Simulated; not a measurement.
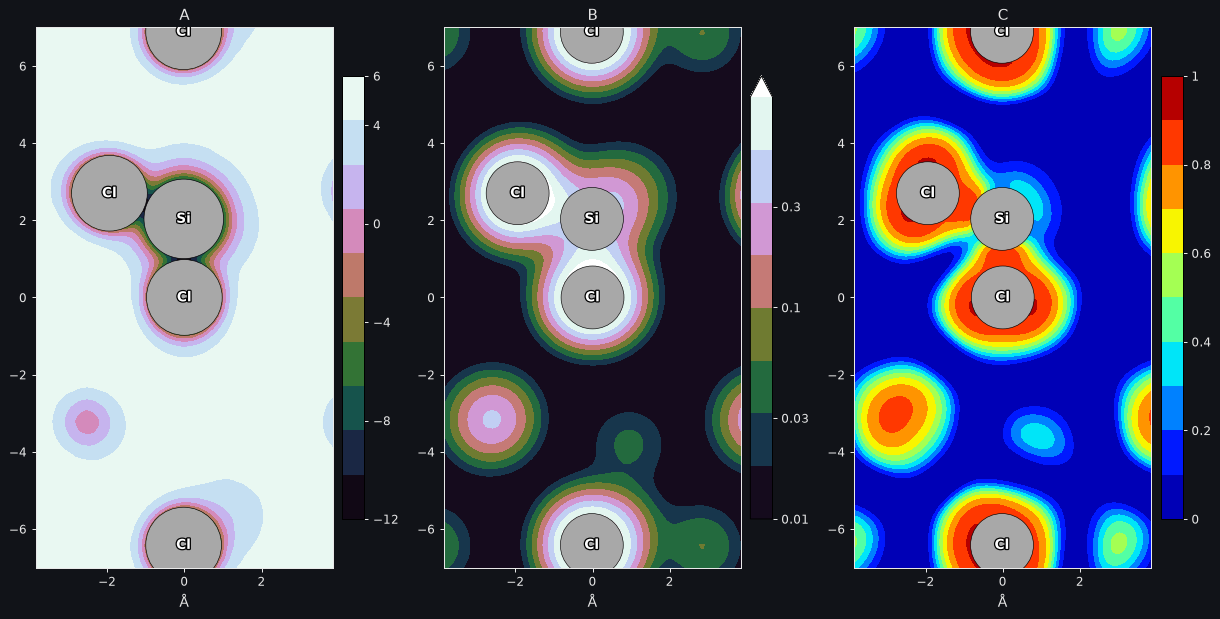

SiCl4: 3 fields on the (101̄) plane of the conventional cell, with unlabelled colour scales. Grey discs cover the atomic cores.

Space group P2₁/c; a cell that goes back to a database of computed crystals (as listed there, or changed since), not necessarily the ambient phase; started from the database_14 prototype, which need not be the ambient phase.

All numbers below come from an electronic-structure code, DFT PBE, scalar-relativistic, plane waves, PAW.

The panels show electron localisation function, electrostatic potential energy of an electron and valence pseudo-density in some order. Assign them.

Answer. Panel A: electrostatic potential energy of an electron (low next to the atoms, rising into the space between them). Panel B: valence pseudo-density. Panel C: electron localisation function.

Time and hardware: the PBE cell relaxation behind this (20 atoms in its input) needed 33 s on 4 threads of Arm Neoverse V2, with a peak memory of 2 GiB. The host was shared with other jobs. The program was a development build.
